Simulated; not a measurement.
Geometry relaxation of Cd₂₆HgTe₂₇ (part 3 of 4)

The same run, continued: Cd₂₆HgTe₂₇ (defect cell, 54 atoms in the cell); DFT, PBE, plane-wave PAW, default files, scalar-relativistic, frozen cores, no spin polarisation; cutoff 420 eV, 2×2×2 k-mesh, Fermi–Dirac smearing of 0.01 eV. The structure derives from an entry of the Crystallography Open Database. It belongs to a series of runs on one base structure; here: Hg on a Cd site, charge +0, ions relaxed.

**Output, continued**
```
  k-point 2: bands = ["-105.8501", "-93.4798", "-93.4798", "-93.4798", "-93.4798", "-93.4798", "-93.4798", "-93.4788", "-93.4788", "-93.4788", ... 374 levels left out ..., "0.9631", "0.9634", "0.9634", "0.9784", "1.0223", "1.0223", "1.0421", "1.0527", "1.0531", "1.0534", "1.0534", "1.1719", "1.2406", "1.2406", "1.2631", "1.2919", "2.1027", "2.1027", "2.1192", "2.1258", "2.1268", "3.7496", "4.1387", "4.1812", "4.1812", "4.1854", "4.1860", "4.1873", "4.1873",
      "4.1957", "4.2057", "4.2147", "4.2147", "4.2293", "4.6315", "4.7430", "4.7473", "4.7473", "4.7527", "4.7570", "4.7762", "4.7762", "5.9128", "5.9721", "5.9955", "5.9955", "6.3197", "6.3197", "6.3212", "6.3331", "6.3782", "6.3835", "6.3835", "6.3910", "6.4568", "6.4654", "6.4711", "6.4711", "6.4738", "6.4855", "6.4855", "6.4870", "6.7069", "6.7069", "6.9599", "6.9920", "6.9922", "6.9922", "6.9993",
      "6.9993", "7.0126", "7.0142", "7.0806", "7.1317", "7.3400", "7.3400", "7.3404", "7.3451", "7.3501", "7.3501", "7.3645", "7.3675", "7.4122", "7.4169", "7.4169", "7.4843", "7.5992", "7.6033", "7.6039", "7.6039", "7.6053", "7.6180", "7.6398", "7.6398", "8.1791", "8.1791", "8.2062", "8.2062", "8.4897", "8.5051", "8.5267", "8.5267", "11.3033", "11.3145", "11.5794", "11.7262", "11.7420", "11.8207", "11.8207",
      "11.8212", "11.8216", "11.8254", "11.8254", "11.8325", "11.8378", "11.8415", "11.8415", "11.8620", "12.4741", "12.4932", "12.5552", "12.6100", "12.6119", "12.6261", "12.6261", "12.7153", "12.7153", "12.7185", "12.7238", "12.7244", "12.7341", "12.7341", "12.7542", "12.7713", "12.7713", "12.8035", "13.0222", "13.0264", "13.0302", "13.0324", "13.0340", "13.0340", "13.0630", "13.0630", "13.5631", "13.5849", "13.5872", "13.5872", "13.5924",
      "13.5924", "13.5939", "13.6098", "13.6552", "13.6653", "13.6653", "13.6928", "14.0750", "14.0752", "14.0856", "14.0856", "14.1641", "14.1659", "14.1670", "14.1670", "14.1782", "14.1782", "14.1848", "14.2070", "14.4241", "14.4244", "14.4244", "14.4406", "14.5427", "14.5427", "14.5463", "14.5463", "14.9052", "14.9068", "14.9090", "14.9090", "14.9101", "14.9233", "14.9233", "14.9551", "15.6861", "15.6928", "15.6928", "15.6940", "15.7033",
      "15.7055", "15.7055", "15.7114", "15.7850", "15.7875", "15.7875", "15.8176", "16.0445", "16.0571", "16.0593", "16.0593"]
--- Relaxed structure (3 steps of the walk, 2 accepted, 0 SCFs on fresh bases) ---
  F+E_penalty+E_count = -416906.15060589 eV   max|allowed force component| = 6.734e-3 eV/Å
  atoms:
    - { symbol: Hg, position: [-1.4919822299674703e-21, 1.491982229967471e-21, -1.3054844512215375e-21] }
    - { symbol: Cd, position: [-0.00019086468654250086, -0.00019086468654250086, 0.33368179842058754] }
    - { symbol: Cd, position: [-0.00019086468654250086, -0.00019086468654250086, 0.6666999309524975] }
    - { symbol: Cd, position: [-0.00019086468654250233, 0.33368179842058754, -0.00019086468654250233] }
    - { symbol: Cd, position: [-9.608954226653088e-5, 0.3333653631807555, 0.3333653631807555] }
    - { symbol: Cd, position: [-0.00019086468654250233, 0.33368179842058754, 0.6666999309524975] }
    - { symbol: Cd, position: [-0.00019086468654250233, 0.6666999309524975, -0.00019086468654250233] }
    - { symbol: Cd, position: [-0.00019086468654250233, 0.6666999309524975, 0.33368179842058754] }
    - { symbol: Cd, position: [-2.4034791944127498e-5, 0.6666746782639813, 0.6666746782639813] }
    - { symbol: Cd, position: [0.33368179842058754, -0.00019086468654250233, -0.00019086468654250233] }
    - { symbol: Cd, position: [0.3333653631807555, -9.608954226653088e-5, 0.3333653631807555] }
    - { symbol: Cd, position: [0.33368179842058754, -0.00019086468654250233, 0.6666999309524975] }
    - { symbol: Cd, position: [0.3333653631807555, 0.3333653631807555, -9.608954226653088e-5] }
    - { symbol: Cd, position: [0.3333653631807555, 0.3333653631807555, 0.3333653631807555] }
    - { symbol: Cd, position: [0.3333380795780288, 0.3333380795780288, 0.6666619204219713] }
    - { symbol: Cd, position: [0.33368179842058754, 0.6666999309524975, -0.00019086468654250233] }
    - { symbol: Cd, position: [0.3333380795780288, 0.6666619204219713, 0.33333807957802875] }
    - { symbol: Cd, position: [0.33333807957802886, 0.6666619204219711, 0.666661920421971] }
    - { symbol: Cd, position: [0.6666999309524975, -0.00019086468654250233, -0.00019086468654250233] }
    - { symbol: Cd, position: [0.6666999309524975, -0.00019086468654250233, 0.33368179842058754] }
    - { symbol: Cd, position: [0.6666746782639813, -2.4034791944127498e-5, 0.6666746782639813] }
    - { symbol: Cd, position: [0.6666999309524975, 0.33368179842058754, -0.00019086468654250233] }
    - { symbol: Cd, position: [0.6666619204219713, 0.3333380795780288, 0.33333807957802875] }
    - { symbol: Cd, position: [0.6666619204219711, 0.33333807957802886, 0.666661920421971] }
    - { symbol: Cd, position: [0.6666746782639813, 0.6666746782639813, -2.4034791944127498e-5] }
    - { symbol: Cd, position: [0.6666619204219711, 0.6666619204219711, 0.33333807957802886] }
    - { symbol: Cd, position: [0.6666746782639813, 0.6666746782639813, 0.6666746782639813] }
    - { symbol: Te, position: [0.08377769005132098, 0.08377769005132098, 0.08377769005132098] }
    - { symbol: Te, position: [0.08338256908768443, 0.08338256908768443, 0.41661743091231557] }
    - { symbol: Te, position: [0.08377769005132098, 0.08377769005132098, 0.748666929846037] }
    - { symbol: Te, position: [0.08338256908768443, 0.41661743091231557, 0.08338256908768443] }
    - { symbol: Te, position: [0.08338256908768438, 0.4166174309123156, 0.4166174309123156] }
    - { symbol: Te, position: [0.08338714356746613, 0.41670300255045867, 0.7499549269410376] }
    - { symbol: Te, position: [0.08377769005132096, 0.748666929846037, 0.08377769005132096] }
    - { symbol: Te, position: [0.08338714356746613, 0.7499549269410376, 0.41670300255045867] }
    - { symbol: Te, position: [0.08338714356746624, 0.7499549269410375, 0.7499549269410376] }
    - { symbol: Te, position: [0.41661743091231557, 0.08338256908768443, 0.08338256908768443] }
    - { symbol: Te, position: [0.4166174309123156, 0.08338256908768438, 0.4166174309123156] }
    - { symbol: Te, position: [0.41670300255045867, 0.08338714356746613, 0.7499549269410376] }
    - { symbol: Te, position: [0.4166174309123156, 0.4166174309123156, 0.08338256908768438] }
    - { symbol: Te, position: [0.4166762587526199, 0.4166762587526199, 0.4166762587526199] }
    - { symbol: Te, position: [0.4166762587526199, 0.4166762587526199, 0.7499712237421405] }
    - { symbol: Te, position: [0.41670300255045867, 0.7499549269410376, 0.08338714356746613] }
    - { symbol: Te, position: [0.4166762587526199, 0.7499712237421405, 0.4166762587526198] }
    - { symbol: Te, position: [0.4167030025504588, 0.7499549269410375, 0.7499549269410374] }
    - { symbol: Te, position: [0.748666929846037, 0.08377769005132096, 0.08377769005132096] }
    - { symbol: Te, position: [0.7499549269410376, 0.08338714356746613, 0.41670300255045867] }
    - { symbol: Te, position: [0.7499549269410375, 0.08338714356746624, 0.7499549269410376] }
    - { symbol: Te, position: [0.7499549269410376, 0.41670300255045867, 0.08338714356746613] }
    - { symbol: Te, position: [0.7499712237421405, 0.4166762587526199, 0.4166762587526198] }
    - { symbol: Te, position: [0.7499549269410375, 0.4167030025504588, 0.7499549269410374] }
    - { symbol: Te, position: [0.7499549269410375, 0.7499549269410375, 0.08338714356746624] }
    - { symbol: Te, position: [0.7499549269410375, 0.7499549269410375, 0.4167030025504588] }
    - { symbol: Te, position: [0.75, 0.75, 0.75] }
--- Löwdin populations: 54 sites ---
  site symbol       q [e]
     0     Hg     18.9799
     1     Cd     18.8258
     2     Cd     18.8258
     3     Cd     18.8258
     4     Cd     18.8257
     5     Cd     18.8258
     6     Cd     18.8258
     7     Cd     18.8258
     8     Cd     18.8258
     9     Cd     18.8258
    10     Cd     18.8257
    11     Cd     18.8258
    12     Cd     18.8257
    13     Cd     18.8257
    14     Cd     18.8256
    15     Cd     18.8258
    16     Cd     18.8256
    17     Cd     18.8256
    18     Cd     18.8258
    19     Cd     18.8258
    20     Cd     18.8258
    21     Cd     18.8258
    22     Cd     18.8256
    23     Cd     18.8256
    24     Cd     18.8258
    25     Cd     18.8256
    26     Cd     18.8258
    27     Te     16.8980
    28     Te     16.9430
    29     Te     16.8980
    30     Te     16.9430
    31     Te     16.9430
    32     Te     16.9431
    33     Te     16.8980
    34     Te     16.9431
    35     Te     16.9431
    36     Te     16.9430
    37     Te     16.9430
    38     Te     16.9431
    39     Te     16.9430
    40     Te     16.9433
    41     Te     16.9433
    42     Te     16.9431
    43     Te     16.9433
    44     Te     16.9431
    45     Te     16.8980
    46     Te     16.9431
    47     Te     16.9431
    48     Te     16.9431
    49     Te     16.9433
    50     Te     16.9431
    51     Te     16.9431
    52     Te     16.9431
    53     Te     16.9435
  spilling = 0.006447 (of n_electrons = 972.000000)
```

**Trajectory as extended XYZ (Å, eV, eV/Å), 3 frames, from step=1 to step=3**
```
54
Lattice="0.0000 9.4200 9.4200 9.4200 0.0000 9.4200 9.4200 9.4200 0.0000" Properties=species:S:1:pos:R:3:forces:R:3 step=1 energy=-416906.14677
Hg    0.0000    0.0000    0.0000    0.0000   0.0000   0.0000
Cd    3.1400    3.1400    0.0000   -0.0030  -0.0030  -0.0047
Cd    6.2800    6.2800    0.0000    0.0030   0.0030  -0.0047
Cd    3.1400    0.0000    3.1400   -0.0030  -0.0047  -0.0030
Cd    6.2800    3.1400    3.1400    0.0003  -0.0003  -0.0003
Cd    9.4200    6.2800    3.1400    0.0047   0.0030  -0.0030
Cd    6.2800    0.0000    6.2800    0.0030  -0.0047   0.0030
Cd    9.4200    3.1400    6.2800    0.0047  -0.0030   0.0030
Cd   12.5600    6.2800    6.2800    0.0002  -0.0002  -0.0002
Cd    0.0000    3.1400    3.1400   -0.0047  -0.0030  -0.0030
Cd    3.1400    6.2800    3.1400   -0.0003   0.0003  -0.0003
Cd    6.2800    9.4200    3.1400    0.0030   0.0047  -0.0030
Cd    3.1400    3.1400    6.2800   -0.0003  -0.0003   0.0003
Cd    6.2800    6.2800    6.2800    0.0003   0.0003   0.0003
Cd    9.4200    9.4200    6.2800    0.0000   0.0000  -0.0008
Cd    6.2800    3.1400    9.4200    0.0030  -0.0030   0.0047
Cd    9.4200    6.2800    9.4200    0.0000  -0.0008   0.0000
Cd   12.5600    9.4200    9.4200    0.0008   0.0000   0.0000
Cd    0.0000    6.2800    6.2800   -0.0047   0.0030   0.0030
Cd    3.1400    9.4200    6.2800   -0.0030   0.0047   0.0030
Cd    6.2800   12.5600    6.2800   -0.0002   0.0002  -0.0002
Cd    3.1400    6.2800    9.4200   -0.0030   0.0030   0.0047
Cd    6.2800    9.4200    9.4200   -0.0008   0.0000   0.0000
Cd    9.4200   12.5600    9.4200    0.0000   0.0008   0.0000
Cd    6.2800    6.2800   12.5600   -0.0002  -0.0002   0.0002
Cd    9.4200    9.4200   12.5600    0.0000   0.0000   0.0008
Cd   12.5600   12.5600   12.5600    0.0002   0.0002   0.0002
Te    1.5700    1.5700    1.5700    0.0754   0.0754   0.0754
Te    4.7100    4.7100    1.5700    0.0000   0.0000   0.0065
Te    7.8500    7.8500    1.5700   -0.0754  -0.0754   0.0754
Te    4.7100    1.5700    4.7100    0.0000   0.0065   0.0000
Te    7.8500    4.7100    4.7100   -0.0065   0.0000   0.0000
Te   10.9900    7.8500    4.7100   -0.0005   0.0005  -0.0016
Te    7.8500    1.5700    7.8500   -0.0754   0.0754  -0.0754
Te   10.9900    4.7100    7.8500   -0.0005  -0.0016   0.0005
Te   14.1300    7.8500    7.8500    0.0016   0.0005   0.0005
Te    1.5700    4.7100    4.7100    0.0065   0.0000   0.0000
Te    4.7100    7.8500    4.7100    0.0000  -0.0065   0.0000
Te    7.8500   10.9900    4.7100    0.0005  -0.0005  -0.0016
Te    4.7100    4.7100    7.8500    0.0000   0.0000  -0.0065
Te    7.8500    7.8500    7.8500   -0.0002  -0.0002  -0.0002
Te   10.9900   10.9900    7.8500    0.0002   0.0002  -0.0002
Te    7.8500    4.7100   10.9900    0.0005  -0.0016  -0.0005
Te   10.9900    7.8500   10.9900    0.0002  -0.0002   0.0002
Te   14.1300   10.9900   10.9900    0.0016  -0.0005  -0.0005
Te    1.5700    7.8500    7.8500    0.0754  -0.0754  -0.0754
Te    4.7100   10.9900    7.8500   -0.0016  -0.0005   0.0005
Te    7.8500   14.1300    7.8500    0.0005   0.0016   0.0005
Te    4.7100    7.8500   10.9900   -0.0016   0.0005  -0.0005
Te    7.8500   10.9900   10.9900   -0.0002   0.0002   0.0002
Te   10.9900   14.1300   10.9900   -0.0005   0.0016  -0.0005
Te    7.8500    7.8500   14.1300    0.0005   0.0005   0.0016
Te   10.9900   10.9900   14.1300   -0.0005  -0.0005   0.0016
Te   14.1300   14.1300   14.1300    0.0000   0.0000   0.0000
54
Lattice="0.0000 9.4200 9.4200 9.4200 0.0000 9.4200 9.4200 9.4200 0.0000" Properties=species:S:1:pos:R:3:forces:R:3 step=2 energy=-416906.13366 accepted=F
Hg    0.0000    0.0000    0.0000    0.0000   0.0000   0.0000
Cd    3.1467    3.1467   -0.0044    0.0001   0.0001  -0.0196
Cd    6.2733    6.2733   -0.0044   -0.0001  -0.0001  -0.0196
Cd    3.1467   -0.0044    3.1467    0.0001  -0.0196   0.0001
Cd    6.2810    3.1390    3.1390    0.0060  -0.0060  -0.0060
Cd    9.4244    6.2733    3.1467    0.0196  -0.0001   0.0001
Cd    6.2733   -0.0044    6.2733   -0.0001  -0.0196  -0.0001
Cd    9.4244    3.1467    6.2733    0.0196   0.0001  -0.0001
Cd   12.5606    6.2794    6.2794    0.0002  -0.0002  -0.0002
Cd   -0.0044    3.1467    3.1467   -0.0196   0.0001   0.0001
Cd    3.1390    6.2810    3.1390   -0.0060   0.0060  -0.0060
Cd    6.2733    9.4244    3.1467   -0.0001   0.0196   0.0001
Cd    3.1390    3.1390    6.2810   -0.0060  -0.0060   0.0060
Cd    6.2810    6.2810    6.2810    0.0060   0.0060   0.0060
Cd    9.4200    9.4200    6.2801    0.0000   0.0000  -0.0021
Cd    6.2733    3.1467    9.4244   -0.0001   0.0001   0.0196
Cd    9.4200    6.2801    9.4200    0.0000  -0.0021   0.0000
Cd   12.5599    9.4200    9.4200    0.0021   0.0000   0.0000
Cd   -0.0044    6.2733    6.2733   -0.0196  -0.0001  -0.0001
Cd    3.1467    9.4244    6.2733    0.0001   0.0196  -0.0001
Cd    6.2794   12.5606    6.2794   -0.0002   0.0002  -0.0002
Cd    3.1467    6.2733    9.4244    0.0001  -0.0001   0.0196
Cd    6.2801    9.4200    9.4200   -0.0021   0.0000   0.0000
Cd    9.4200   12.5599    9.4200    0.0000   0.0021   0.0000
Cd    6.2794    6.2794   12.5606   -0.0002  -0.0002   0.0002
Cd    9.4200    9.4200   12.5599    0.0000   0.0000   0.0021
Cd   12.5606   12.5606   12.5606    0.0002   0.0002   0.0002
Te    1.5970    1.5970    1.5970   -0.1515  -0.1515  -0.1515
Te    4.7100    4.7100    1.5750    0.0000   0.0000  -0.0091
Te    7.8230    7.8230    1.5970    0.1515   0.1515  -0.1515
Te    4.7100    1.5750    4.7100    0.0000  -0.0091   0.0000
Te    7.8450    4.7100    4.7100    0.0091   0.0000   0.0000
Te   10.9906    7.8494    4.7120   -0.0057   0.0057  -0.0086
Te    7.8230    1.5970    7.8230    0.1515  -0.1515   0.1515
Te   10.9906    4.7120    7.8494   -0.0057  -0.0086   0.0057
Te   14.1280    7.8494    7.8494    0.0086   0.0057   0.0057
Te    1.5750    4.7100    4.7100   -0.0091   0.0000   0.0000
Te    4.7100    7.8450    4.7100    0.0000   0.0091   0.0000
Te    7.8494   10.9906    4.7120    0.0057  -0.0057  -0.0086
Te    4.7100    4.7100    7.8450    0.0000   0.0000   0.0091
Te    7.8505    7.8505    7.8505   -0.0010  -0.0010  -0.0010
Te   10.9895   10.9895    7.8505    0.0010   0.0010  -0.0010
Te    7.8494    4.7120   10.9906    0.0057  -0.0086  -0.0057
Te   10.9895    7.8505   10.9895    0.0010  -0.0010   0.0010
Te   14.1280   10.9906   10.9906    0.0086  -0.0057  -0.0057
Te    1.5970    7.8230    7.8230   -0.1515   0.1515   0.1515
Te    4.7120   10.9906    7.8494   -0.0086  -0.0057   0.0057
Te    7.8494   14.1280    7.8494    0.0057   0.0086   0.0057
Te    4.7120    7.8494   10.9906   -0.0086   0.0057  -0.0057
Te    7.8505   10.9895   10.9895   -0.0010   0.0010   0.0010
Te   10.9906   14.1280   10.9906   -0.0057   0.0086  -0.0057
Te    7.8494    7.8494   14.1280    0.0057   0.0057   0.0086
Te   10.9906   10.9906   14.1280   -0.0057  -0.0057   0.0086
Te   14.1300   14.1300   14.1300    0.0000   0.0000   0.0000
54
Lattice="0.0000 9.4200 9.4200 9.4200 0.0000 9.4200 9.4200 9.4200 0.0000" Properties=species:S:1:pos:R:3:forces:R:3 step=3 energy=-416906.15061
Hg    0.0000    0.0000    0.0000    0.0000   0.0000   0.0000
Cd    3.1415    3.1415   -0.0036    0.0017   0.0017   0.0067
Cd    6.2785    6.2785   -0.0036   -0.0017  -0.0017   0.0067
Cd    3.1415   -0.0036    3.1415    0.0017   0.0067   0.0017
Cd    6.2806    3.1394    3.1394   -0.0026   0.0026   0.0026
Cd    9.4236    6.2785    3.1415   -0.0067  -0.0017   0.0017
Cd    6.2785   -0.0036    6.2785   -0.0017   0.0067  -0.0017
Cd    9.4236    3.1415    6.2785   -0.0067   0.0017  -0.0017
Cd   12.5602    6.2798    6.2798    0.0000   0.0000   0.0000
Cd   -0.0036    3.1415    3.1415    0.0067   0.0017   0.0017
Cd    3.1394    6.2806    3.1394    0.0026  -0.0026   0.0026
Cd    6.2785    9.4236    3.1415   -0.0017  -0.0067   0.0017
Cd    3.1394    3.1394    6.2806    0.0026   0.0026  -0.0026
Cd    6.2806    6.2806    6.2806   -0.0026  -0.0026  -0.0026
Cd    9.4200    9.4200    6.2801    0.0000   0.0000   0.0021
Cd    6.2785    3.1415    9.4236   -0.0017   0.0017  -0.0067
Cd    9.4200    6.2801    9.4200    0.0000   0.0021   0.0000
Cd   12.5599    9.4200    9.4200   -0.0021   0.0000   0.0000
Cd   -0.0036    6.2785    6.2785    0.0067  -0.0017  -0.0017
Cd    3.1415    9.4236    6.2785    0.0017  -0.0067  -0.0017
Cd    6.2798   12.5602    6.2798    0.0000   0.0000   0.0000
Cd    3.1415    6.2785    9.4236    0.0017  -0.0017  -0.0067
Cd    6.2801    9.4200    9.4200    0.0021   0.0000   0.0000
Cd    9.4200   12.5599    9.4200    0.0000  -0.0021   0.0000
Cd    6.2798    6.2798   12.5602    0.0000   0.0000   0.0000
Cd    9.4200    9.4200   12.5599    0.0000   0.0000  -0.0021
Cd   12.5602   12.5602   12.5602    0.0000   0.0000   0.0000
Te    1.5784    1.5784    1.5784    0.0030   0.0030   0.0030
Te    4.7100    4.7100    1.5709    0.0000   0.0000  -0.0039
Te    7.8416    7.8416    1.5784   -0.0030  -0.0030   0.0030
Te    4.7100    1.5709    4.7100    0.0000  -0.0039   0.0000
Te    7.8491    4.7100    4.7100    0.0039   0.0000   0.0000
Te   10.9899    7.8501    4.7108    0.0004  -0.0004   0.0025
Te    7.8416    1.5784    7.8416   -0.0030   0.0030  -0.0030
Te   10.9899    4.7108    7.8501    0.0004   0.0025  -0.0004
Te   14.1292    7.8501    7.8501   -0.0025  -0.0004  -0.0004
Te    1.5709    4.7100    4.7100   -0.0039   0.0000   0.0000
Te    4.7100    7.8491    4.7100    0.0000   0.0039   0.0000
Te    7.8501   10.9899    4.7108   -0.0004   0.0004   0.0025
Te    4.7100    4.7100    7.8491    0.0000   0.0000   0.0039
Te    7.8502    7.8502    7.8502    0.0012   0.0012   0.0012
Te   10.9898   10.9898    7.8502   -0.0012  -0.0012   0.0012
Te    7.8501    4.7108   10.9899   -0.0004   0.0025   0.0004
Te   10.9898    7.8502   10.9898   -0.0012   0.0012  -0.0012
Te   14.1292   10.9899   10.9899   -0.0025   0.0004   0.0004
Te    1.5784    7.8416    7.8416    0.0030  -0.0030  -0.0030
Te    4.7108   10.9899    7.8501    0.0025   0.0004  -0.0004
Te    7.8501   14.1292    7.8501   -0.0004  -0.0025  -0.0004
Te    4.7108    7.8501   10.9899    0.0025  -0.0004   0.0004
Te    7.8502   10.9898   10.9898    0.0012  -0.0012  -0.0012
Te   10.9899   14.1292   10.9899    0.0004  -0.0025   0.0004
Te    7.8501    7.8501   14.1292   -0.0004  -0.0004  -0.0025
Te   10.9899   10.9899   14.1292    0.0004   0.0004  -0.0025
Te   14.1300   14.1300   14.1300    0.0000   0.0000   0.0000
```

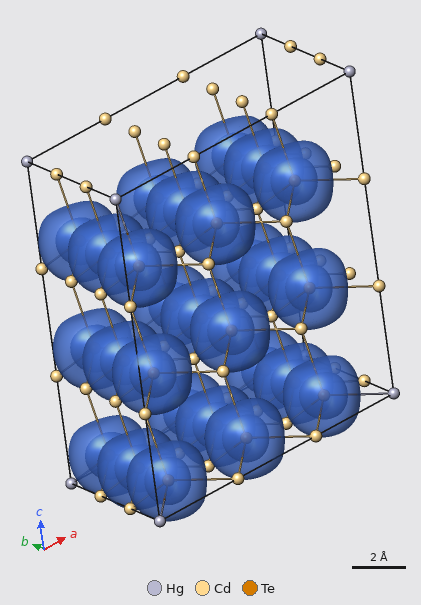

Fig. 1: Isosurface of the electron localisation function at 0.5 (blue), seen slightly off an axis. Only the valence region is drawn (cores and ρ < 0.01 e/Å³ removed). Sticks mark near contacts. The outline is the calculation cell. Values along the shortest contacts: Cd–Te (2.72 Å): the ELF is about 0.50 at the midpoint. Hg–Te (2.73 Å): the ELF peaks at about 0.60 in the valence shell of Te, 1.1 Å from its nucleus, and drops to about 0.25 between the two atoms. Core electrons are frozen (PAW), so the fields are smoothed inside the atomic spheres.

Run time: the run behind this (54 atoms in its input) needed 4.2 min on 4 threads of Intel Xeon Platinum 8259CL (Skylake/Cascade Lake), with a peak memory of 6 GiB. Launch command: `dft run input.yaml --threads 4 --pin off --max-ram 8192MiB --backend cpu --events-out ev --progress --plain --runs-dir out`. The host was shared, and the program was a development build.
